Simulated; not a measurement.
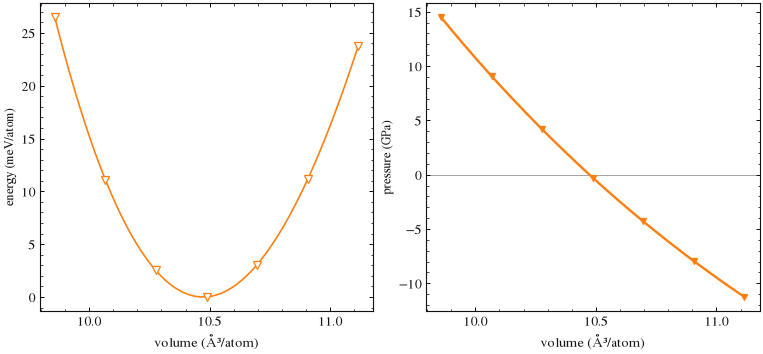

The plot gives the computed energy and pressure against volume for SiC, space group P6_3mc (No. 186).

Cell as given: a = 3.095 Å, b = 3.095 Å, c = 15.170 Å, α = 90.00°, β = 90.00°, γ = 120.00°; 12 atoms.

How it was computed, with an electronic-structure code: plane-wave DFT, no spin polarisation; energies at scaled volumes of the given cell, shape and fractions fixed, counted from the fit's minimum, third-order Birch-Murnaghan fit. Level: PBE.

| setting | value |
| --- | --- |
| k mesh | 10×10×2 |
| occupations | Fermi–Dirac |
| smearing width | 0.05 eV |
| potentials | JTH PAW |
| wave cutoff | 780 eV |
| density cutoff | 6240 eV |

**What equilibrium volume and bulk modulus follow from the curve?**

A third-order Birch–Murnaghan fit gives V0 = 10.47 Å³/atom, B0 = 213 GPa and B′ = 3.9.

**What does the pressure do across the range?**

It falls from 14.49 GPa at volume 9.86 Å³/atom to −11.26 GPa at 11.12 Å³/atom, and changes sign near 10.47 Å³/atom.

Limits of the calculation: the atomic fractions, and in a volume scan the shape, are frozen while scaling, which makes layered, chain and framework solids too stiff.

Run time: the PBE equation of state behind this (12 atoms in its input) took 3.5 min (wall time) on 2 threads of Intel Xeon at 2.5 GHz (Skylake/Cascade Lake). The host was shared, and the program was a development build.
